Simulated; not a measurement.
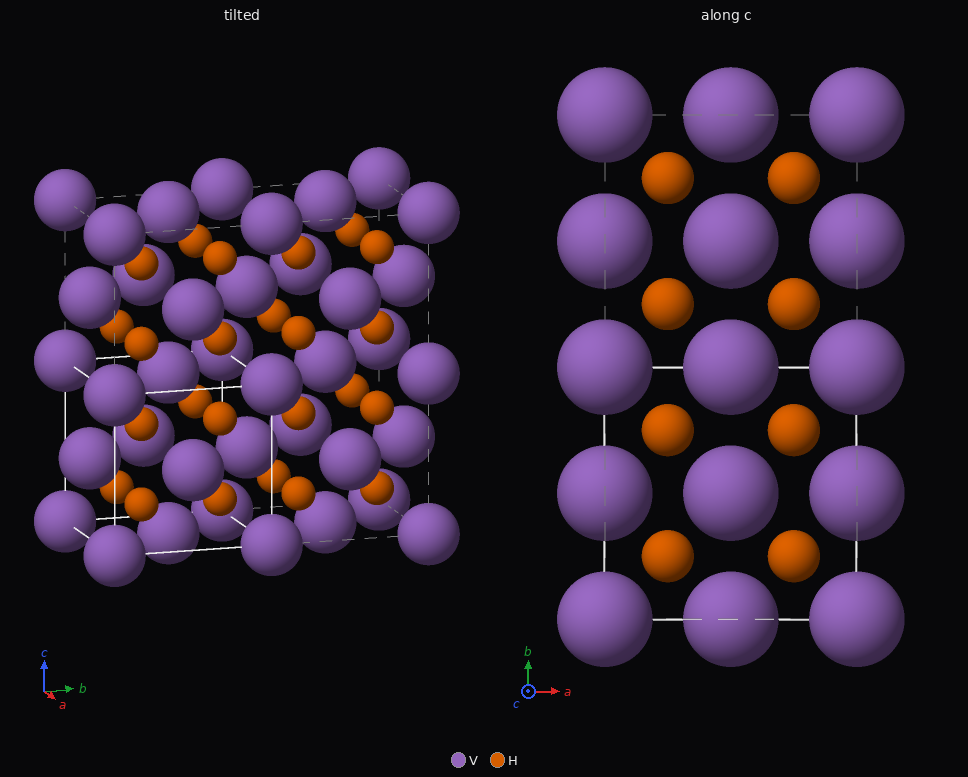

The image is a spheres-only drawing of a crystal, viewed slightly off an axis and along the c axis. The solid frame is a single conventional unit cell within a 1×2×2 block. Cell: a = 4.271 Å, b = 4.271 Å, c = 4.271 Å, α = 90.00°, β = 90.00°, γ = 90.00°.

The formula is VH2. The symmetry is that of Fm-3m (No. 225), on a face-centred cubic lattice. The arrangement is known as fluorite (CaF₂ type). Cell content 4 V, 8 H; Z = 4. The coordination shell of V holds eight H in a cubic arrangement at about 1.8 Å. H sits among four V in a tetrahedral arrangement at about 1.8 Å. Not all metal-metal contacts are counted.

The structure was taken from a structure as deposited in the Crystallography Open Database. Earlier steps of the study may have refined or changed the cell and positions. It was the input of a calculation with the program.

At this level of theory the cell isn't at rest (stretched, at -7 GPa), so its distances can differ from those at equilibrium, the more so the softer the solid.

Timing: the PBE single point behind this (3 atoms in its input) took 2.1 s (wall time) on one thread (processor not recorded). The program was a development build.
